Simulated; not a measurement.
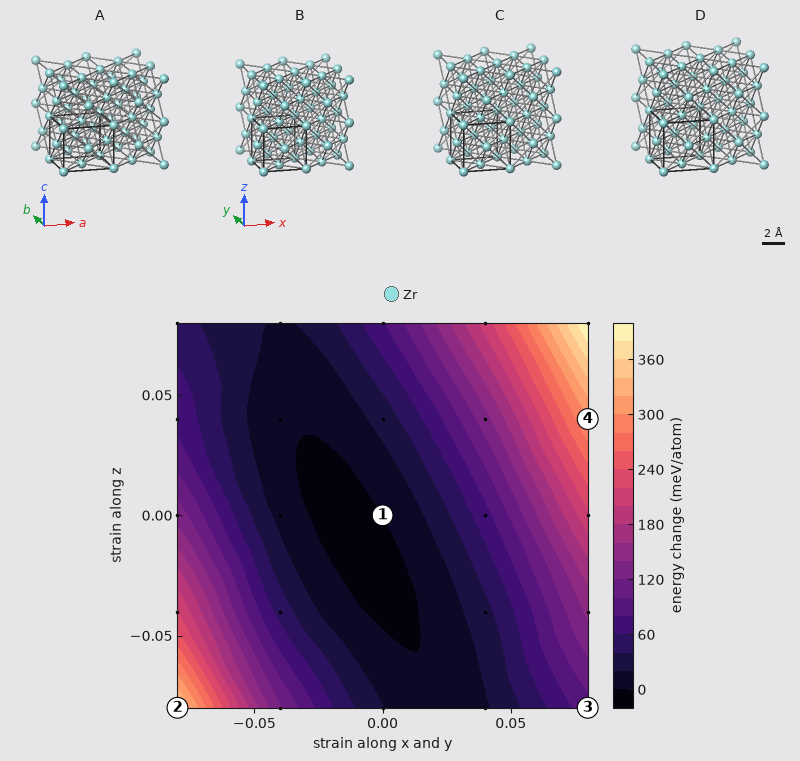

A scan of a crystal of Zr (Fm-3m): the cell is strained equally along x and y and separately along z, with the atoms kept at their fractional coordinates. x, y and z are the Cartesian axes of the input. The map is interpolated between the computed points (dots). The frames are shuffled; each belongs to one numbered point. Style: ball-and-stick. Shown: the conventional cell (4 times the calculation's cell), repeated 2 × 2 × 2 with one cell outlined, slightly off an axis. Lengths and directions refer to the drawn axes.

The calculation used DFT PBEsol, scalar-relativistic, plane waves, PAW. Set-up: plane-wave cutoff 420 eV; k-point mesh 18 × 18 × 18; occupations gaussian; smearing width 0.15 eV; no spin polarisation. Energies (free energies at the smearing named) are counted from the cell as listed in its source, which wasn't relaxed.

Question: Which frame belongs to which numbered point?

Answer: Point 1 is frame C, at (0.000, 0.000) and 0 meV/atom; 2 is frame B, at (−0.080, −0.080) and 346 meV/atom; 3 is frame A, at (0.080, −0.080) and 91 meV/atom; 4 is frame D, at (0.080, 0.040) and 299 meV/atom. In pairs of (strain along x and y; strain along z): the lowest computed point lies at (0.000, −0.040) (−3 meV/atom), the highest at (0.080, 0.080) (400 meV/atom). The valley is tilted: raising the in-plane strain is made harder by raising the strain along z. Over the ranges scanned the energy rises more along the first axis, the in-plane strain. The pressure runs from −16.1 GPa at (0.080, 0.080) to 30.0 GPa at (−0.080, −0.080).

Run times: 25 of the runs behind this (PBEsol single point) took 1.3 to 4 s of wall time each (median 3.2 s), on one thread (processor not recorded). The program was a development build.
